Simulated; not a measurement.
## What a change does: single-point calculation on AlGa₃N₄

System: AlGa₃N₄ (Cm, 8 atoms in the cell).
Method of run A: DFT r2SCAN, scalar-relativistic, plane waves, PAW, no spin polarisation.

The structure derives from a Materials Project entry. Text and figures count atoms from 1; the logs count them from 0 in places.

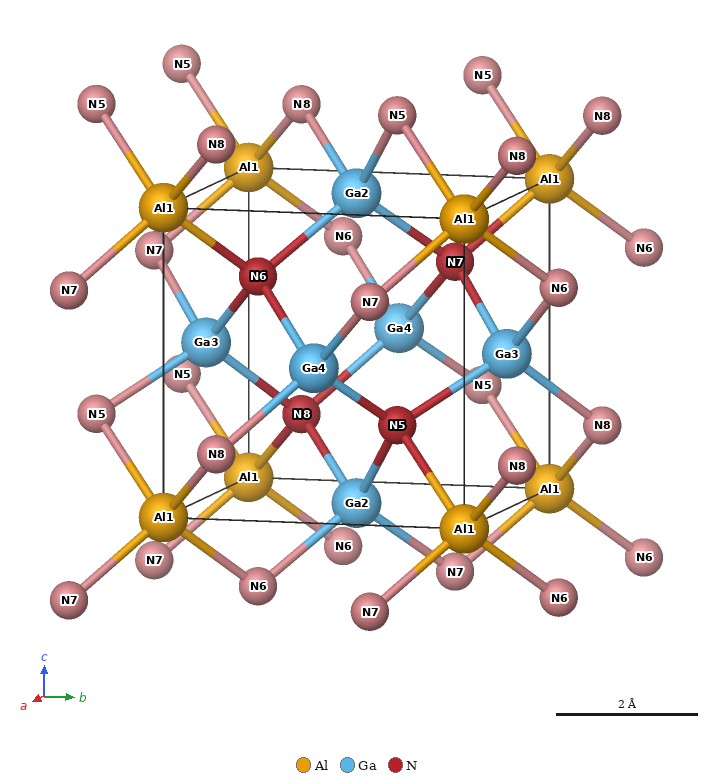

**Figure 1.** The structure as given in the input (ball-and-stick view of the cell of the calculation, seen slightly off an axis; neighbours outside the cell are drawn fainter; atoms are numbered from 1 in the order of the input). An atom can appear more than once, as a periodic image.

**Input, run A**
```yaml
crystal:
  lattice:
    - [4.4653444522, 0.0, 0.0]
    - [0.0, 4.4653444522, 0.0]
    - [0.0, 0.0, 4.4653444522]
  atoms:
    - { symbol: Al, position: [0.0, 0.0, 0.0] }
    - { symbol: Ga, position: [0.5, 0.5, 0.0] }
    - { symbol: Ga, position: [0.5, 0.0, 0.5] }
    - { symbol: Ga, position: [0.0, 0.5, 0.5] }
    - { symbol: "N", position: [0.7553510553, 0.7078447461, 0.2921552539] }
    - { symbol: "N", position: [0.7553510553, 0.2446489447, 0.7553510553] }
    - { symbol: "N", position: [0.2446489447, 0.7553510553, 0.7553510553] }
    - { symbol: "N", position: [0.2446489447, 0.2446489447, 0.2446489447] }
basis:
  ecutwfc: 500
kpoints:
  mp_grid: { grid: [6, 6, 6] }
hamiltonian:
  xc: r2scan
scf:
  occupations: { method: gaussian, width: 0.05 }
output:
  forces: true
  stress: true
  eigenvalues: true
```

Command:
```bash
dft run input.yaml --threads 2 --pin off --max-ram 5120MiB --backend cpu --events-out ev --progress --plain --runs-dir out
```

Hardware: 2 threads of Arm Neoverse V2, 24 GiB of memory available, shared host.

**Output, shortened to warnings, some set-up lines, iterations and results (run A)**
```
Basis set: ecut = 500 eV, 2301 PW (Γ), exchange–correlation on 144×144×144 points (64 copies of the dense FFT grid, shifted against one another)
Symmetry: 2 space group operations
k-points: 68 of 216 (time reversal used)
Initial density: superposition of atomic densities (neutral atoms: chi_scale 0, normalization atom), corrected by the library's trained network
[...]
SCF iter   1: F=—  HF=-13456.465060 eV  |F-HF|=—  |Δ(HF+E_count)|=         —  Δρ=1.12e-2  dr2=5.74e-2  dr2_τ=4.51e-1  ethr=1.77e-3  ⟨swp⟩=6.6  Hψ=10994  notcnv=0
SCF iter   2: F=—  HF=-13456.627921 eV  |F-HF|=—  |Δ(HF+E_count)|=   1.63e-1  Δρ=5.58e-3  dr2=2.01e-2  dr2_τ=4.55e-4  ethr=9.26e-5  ⟨swp⟩=2.0  Hψ=5613  notcnv=0  defer=242
SCF iter   3: F=—  HF=-13456.626121 eV  |F-HF|=—  |Δ(HF+E_count)|=   1.80e-3  Δρ=3.40e-3  dr2=5.04e-3  dr2_τ=2.27e-4  ethr=3.25e-5  ⟨swp⟩=2.9  Hψ=4720  notcnv=0  defer=174
SCF iter   4: F=—  HF=-13456.625855 eV  |F-HF|=—  |Δ(HF+E_count)|=   2.66e-4  Δρ=3.45e-4  dr2=8.01e-5  dr2_τ=3.18e-5  ethr=8.13e-6  ⟨swp⟩=2.5  Hψ=4509  notcnv=0  defer=174
SCF iter   5: F=—  HF=-13456.625884 eV  |F-HF|=—  |Δ(HF+E_count)|=   2.94e-5  Δρ=1.47e-4  dr2=1.09e-5  dr2_τ=1.17e-6  ethr=1.29e-7  ⟨swp⟩=2.4  Hψ=4510  notcnv=0  defer=174
SCF iter   6: F=—  HF=-13456.625891 eV  |F-HF|=—  |Δ(HF+E_count)|=   7.07e-6  Δρ=3.78e-5  dr2=1.50e-6  dr2_τ=1.12e-7  ethr=1.76e-8  ⟨swp⟩=3.0  Hψ=4499  notcnv=0  defer=174
SCF iter   7: F=—  HF=-13456.625891 eV  |F-HF|=—  |Δ(HF+E_count)|=   1.46e-7  Δρ=1.42e-5  dr2=1.78e-7  dr2_τ=2.71e-8  ethr=2.41e-9  ⟨swp⟩=2.0  Hψ=4515  notcnv=0  defer=174
SCF iter   8: F=-13456.625891 eV  HF=-13456.625891 eV  |F-HF|=1.03e-8  |Δ(HF+E_count)|=   2.07e-8  Δρ=5.21e-6  dr2=2.48e-8  dr2_τ=1.16e-9  ethr=1.61e-10  ⟨swp⟩=9.3  Hψ=10900  …
SCF 1 converged in 8 iterations: F = -13456.625891 eV  dr2 = 2.48e-8
SCF converged after 8 iterations
Free energy (F): -13456.625891 eV
Harris-Foulkes:  -13456.625891 eV  (|F-HF|=1.03e-8)
Internal energy: -13456.625891 eV  (E = F + TS)
E sigma→0 (E₀):  -13456.625891 eV
Fermi energy:    10.279574 eV
--- Per-component energies (eV) ---
  E_band       = -43.797464
  E_kinetic    = 902.705950
  E_local      = -6597.701960  (includes V_loc(G=0)·N_el)
  E_nonlocal   = 1483.533795
  E_hartree    = 3033.388684
  E_xc         = -464.607475
  E_vxc        = -550.756191  (∫ρ·V_xc dr)
  E_paw        = -7013.251289  (= ΣΔE_a)
  E_vpaw       = -1378.374505  (= ΣTr[D̂ρ^β])
  E_aug_tail   = -0.000036  (compensation charges beyond the density's cutoff)
  E_vtau       = 30.014022  (kinetic-family band-sum trace: ∫τ·v_τ [+ j·A + Jᵃ·Aᵃ] dr)
  E_ewald      = -4798.555985
  E_core_change = -2.137576  (= ΣΔE_core)
  E_smearing   = -0.000000  (= −TS)
  E_closure    = -0.000000  (closes the sum)
  Σ components = -13456.625891   (vs F -13456.625891, Δ=0.00e0)
--- Forces (eV/Å), atoms counted from 1 ---
  atom   1  Al    -0.21367773    -0.56738041     0.56738041
  atom   2  Ga     0.09950710    -0.15734435     0.25150346
  atom   3  Ga     0.09950710    -0.25150346     0.15734435
  atom   4  Ga     2.64432605    -2.41813505     2.41813505
  atom   5  N     -2.63490836     4.61113569    -4.61113569
  atom   6  N     -0.02177599    -0.66255121     0.66255121
  atom   7  N      0.01351523     0.06486376     0.61910733
  atom   8  N      0.01351523    -0.61910733    -0.06486376
  max |Σ_I F_I| component: 2.24e-5 eV/Å
--- Stress (GPa, compression-positive) ---
        4.677024      -4.419073       4.419073
       -4.419096       2.590925      -2.851240
        4.419096      -2.851240       2.590925
  P = ⅓ Tr σ = 3.2863 GPa (32.863 kbar)
```

Run B used a changed input.

**The two runs side by side**

```tsv
quantity	run A	run B
outcome	converged	converged
free energy per atom (eV)	−1682.0782	−1682.1661
gap on the mesh (eV)	2.62	2.74
pressure (GPa)	3.29	0.74
largest force (eV/Å)	7.033	3.103
SCF iterations	8	8
irreducible k-points	68	68
plane waves at Γ	2301	2301
wall time (shared host)	24 s	24 s
```

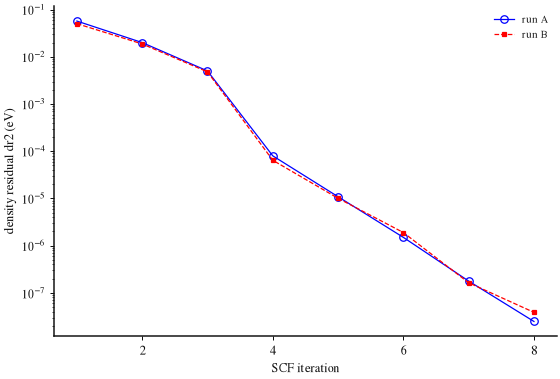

**Figure 2.** Convergence of the two runs: density residual dr2 against the SCF iteration. Run A takes 8 iterations in all, and run B takes 8.

Which change of the input explains these differences?

The change (lines with − go, lines with + come):
```diff
-    - { symbol: "N", position: [0.7553510553, 0.7078447461, 0.2921552539] }
+    - { symbol: "N", position: [0.7553510553, 0.7791042099, 0.2208957901] }
```

With the same functional and potentials, run B lies 87.9 meV per atom lower. The gap on the mesh goes from 2.62 to 2.74 eV. The pressure goes from 3.29 to 0.74 GPa. The largest force goes from 7.033 to 3.103 eV/Å. The number of SCF iterations is the same.

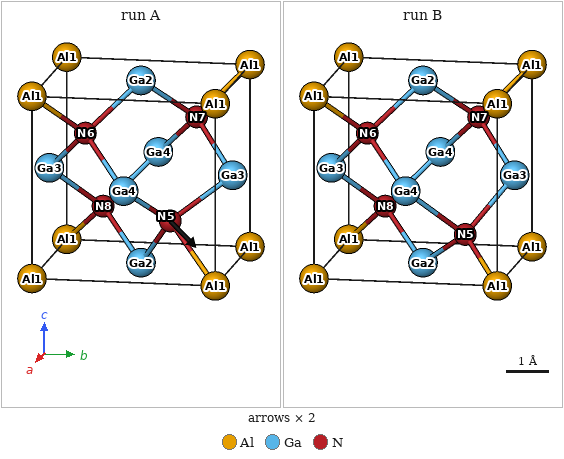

**Figure 3.** The two input geometries at one scale (ball-and-stick view of the cell of the calculation, seen slightly off an axis). The black arrows on the first give the shifts of the atoms relative to the cell, magnified 2 times. The atom that moves furthest is N5 (0.45 Å). Al and Ga stay in place. The lattice vectors keep their values. Among the contacts that change: Al1–N5 2.144 → 1.772 Å, Ga4–N5 1.708 → 2.074 Å, Ga2–N5 1.966 → 1.956 Å.

**Output, shortened to warnings, some set-up lines, iterations and results (run B)**
```
Basis set: ecut = 500 eV, 2301 PW (Γ), exchange–correlation on 144×144×144 points (64 copies of the dense FFT grid, shifted against one another)
Symmetry: 2 space group operations
k-points: 68 of 216 (time reversal used)
Initial density: superposition of atomic densities (neutral atoms: chi_scale 0, normalization atom), corrected by the library's trained network
[...]
SCF iter   1: F=—  HF=-13457.165313 eV  |F-HF|=—  |Δ(HF+E_count)|=         —  Δρ=1.11e-2  dr2=5.05e-2  dr2_τ=4.43e-1  ethr=1.77e-3  ⟨swp⟩=6.6  Hψ=10887  notcnv=0
SCF iter   2: F=—  HF=-13457.330676 eV  |F-HF|=—  |Δ(HF+E_count)|=   1.65e-1  Δρ=5.53e-3  dr2=1.88e-2  dr2_τ=4.75e-4  ethr=8.15e-5  ⟨swp⟩=2.1  Hψ=5657  notcnv=0  defer=198
SCF iter   3: F=—  HF=-13457.329109 eV  |F-HF|=—  |Δ(HF+E_count)|=   1.57e-3  Δρ=3.39e-3  dr2=4.82e-3  dr2_τ=2.11e-4  ethr=3.03e-5  ⟨swp⟩=2.6  Hψ=4662  notcnv=0  defer=130
SCF iter   4: F=—  HF=-13457.328924 eV  |F-HF|=—  |Δ(HF+E_count)|=   1.85e-4  Δρ=3.07e-4  dr2=6.46e-5  dr2_τ=2.87e-5  ethr=7.77e-6  ⟨swp⟩=2.1  Hψ=4557  notcnv=0  defer=130
SCF iter   5: F=—  HF=-13457.328951 eV  |F-HF|=—  |Δ(HF+E_count)|=   2.69e-5  Δρ=1.43e-4  dr2=1.01e-5  dr2_τ=1.19e-6  ethr=1.04e-7  ⟨swp⟩=2.0  Hψ=4482  notcnv=0  defer=130
SCF iter   6: F=—  HF=-13457.328958 eV  |F-HF|=—  |Δ(HF+E_count)|=   6.69e-6  Δρ=4.25e-5  dr2=1.90e-6  dr2_τ=1.23e-7  ethr=1.63e-8  ⟨swp⟩=3.0  Hψ=4562  notcnv=0  defer=130
SCF iter   7: F=—  HF=-13457.328958 eV  |F-HF|=—  |Δ(HF+E_count)|=   2.68e-7  Δρ=1.37e-5  dr2=1.64e-7  dr2_τ=2.50e-8  ethr=3.07e-9  ⟨swp⟩=2.0  Hψ=4358  notcnv=0  defer=130
SCF iter   8: F=-13457.328958 eV  HF=-13457.328958 eV  |F-HF|=2.03e-8  |Δ(HF+E_count)|=   1.78e-8  Δρ=6.51e-6  dr2=3.87e-8  dr2_τ=2.03e-9  ethr=1.61e-10  ⟨swp⟩=8.0  Hψ=10596  …
SCF 1 converged in 8 iterations: F = -13457.328958 eV  dr2 = 3.87e-8
SCF converged after 8 iterations
Free energy (F): -13457.328958 eV
Harris-Foulkes:  -13457.328958 eV  (|F-HF|=2.03e-8)
Internal energy: -13457.328958 eV  (E = F + TS)
E sigma→0 (E₀):  -13457.328958 eV
Fermi energy:    10.178699 eV
--- Per-component energies (eV) ---
  E_band       = -47.848338
  E_kinetic    = 902.080325
  E_local      = -6481.343543  (includes V_loc(G=0)·N_el)
  E_nonlocal   = 1483.857562
  E_hartree    = 2974.078058
  E_xc         = -464.106688
  E_vxc        = -549.955014  (∫ρ·V_xc dr)
  E_paw        = -7014.487221  (= ΣΔE_a)
  E_vpaw       = -1380.589810  (= ΣTr[D̂ρ^β])
  E_aug_tail   = -0.000037  (compensation charges beyond the density's cutoff)
  E_vtau       = 29.940989  (kinetic-family band-sum trace: ∫τ·v_τ [+ j·A + Jᵃ·Aᵃ] dr)
  E_ewald      = -4855.269840
  E_core_change = -2.137576  (= ΣΔE_core)
  E_smearing   = -0.000000  (= −TS)
  E_closure    = -0.000000  (closes the sum)
  Σ components = -13457.328958   (vs F -13457.328958, Δ=0.00e0)
--- Forces (eV/Å), atoms counted from 1 ---
  atom   1  Al     0.87112947     0.92739191    -0.92739191
  atom   2  Ga     0.06834384     0.13642742    -0.06126353
  atom   3  Ga     0.06834384     0.06126353    -0.13642742
  atom   4  Ga    -0.24827795     0.40575688    -0.40575688
  atom   5  N     -0.77996318    -2.12356507     2.12356507
  atom   6  N      0.00605785     0.32302782    -0.32302782
  atom   7  N      0.00718404    -0.03618840    -0.30588087
  atom   8  N      0.00718404     0.30588087     0.03618840
  max |Σ_I F_I| component: 5.04e-6 eV/Å
--- Stress (GPa, compression-positive) ---
        1.268224       1.885646      -1.885646
        1.885705       0.470909      -1.040838
       -1.885705      -1.040838       0.470909
  P = ⅓ Tr σ = 0.7367 GPa (7.367 kbar)
```
